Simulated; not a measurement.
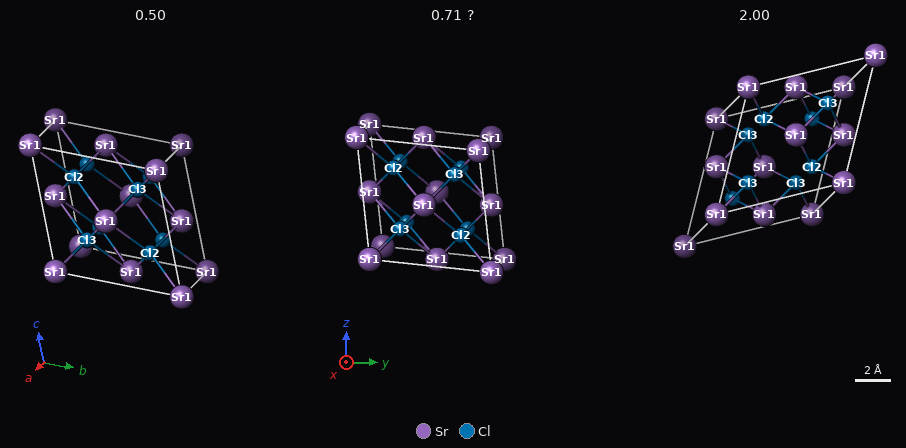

A scan of crystalline SrCl2 (Fm-3m): the ratio of the cell's length along [111] to its lengths across, counted as 1 for the reference, is changed at fixed volume (a trigonal path), with the atoms kept at their fractional coordinates. x, y and z are the Cartesian axes of the input. A ball-and-stick model of the conventional cell (4 times the calculation's cell), seen along the a axis. Lengths and directions refer to the drawn axes.

All numbers below come from an electronic-structure code, DFT PBEsol, scalar-relativistic, plane waves, PAW. Set-up: plane-wave cutoff 420 eV; k-point mesh 6 × 6 × 6; occupations gaussian; smearing width 0.05 eV; no spin polarisation. Energies (free energies at the smearing named) are counted from the cell as listed in its source, which wasn't relaxed.

```csv
axial ratio over its reference value,E − E(ref) (meV/atom)
0.50,4441
0.60,1672
0.71,?
0.85,69
0.93,11
1.00,0
1.08,7
1.20,29
1.41,66
1.70,120
2.00,201
```

### Fill in the missing row.

A straight line between the two neighbours gives 967 meV/atom. A cubic through the four nearest rows (0.50, 0.60, 0.85, 0.93) gives, with Lagrange weights, (−0.2251)(4441) + (0.7840)(1672) + (0.7260)(69) + (−0.2849)(11) = 358 meV/atom. The calculation gives 502 meV/atom, so the cubic is 144 meV/atom too low and the straight line 465 meV/atom too high, as the curve bends upwards here.

The whole profile:

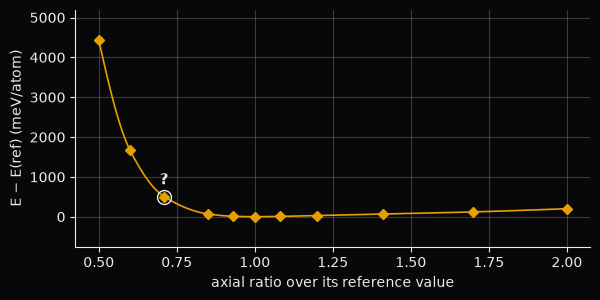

Time and hardware: 11 of the runs behind this (PBEsol single point; inputs of 3 atoms) took 0.55 to 0.88 s of wall time each (median 0.8 s), on one thread (processor not recorded). The program was a development build.
